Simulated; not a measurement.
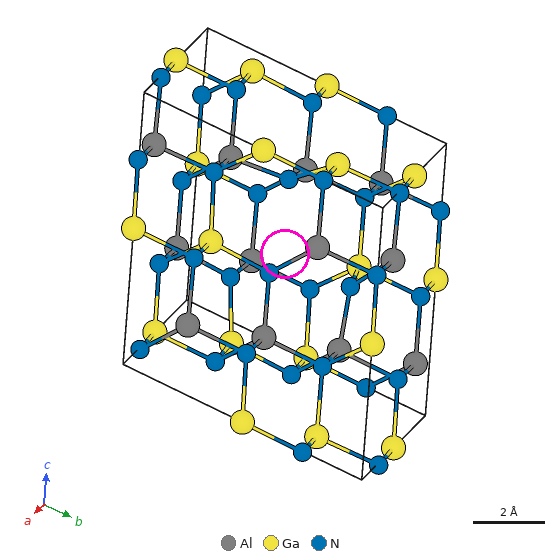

Structure drawing (ball-and-stick), viewed slightly off an axis. Lines trace the edges of the supercell. The host is AlGaN₂, in a cell of 32 sites, and the cell carries a charge of -2. A ring marks the defect's site.

### Identify the point defect.

A gallium vacancy. Around the empty site lie four N at about 2.1 Å.

Calculation details: unnamed code, DFT PBE, scalar-relativistic, plane waves, PAW; plane-wave cutoff 420 eV, a 2×2×2 grid in reciprocal space, Gaussian smearing of 0.01 eV, collinear spins.

### Does the defect carry a magnetic moment?

Yes, 1.0 μB in the cell.

The atoms were relaxed in the host's cell with DFT PBE, scalar-relativistic, plane waves, PAW.

Cost: the PBE relaxation behind this (31 atoms in its input) needed 18 s of wall time on 4 threads of Intel Xeon Platinum 8581C (Emerald Rapids), with a peak memory of 1.3 GiB. The machine was shared, and the program was a development build.
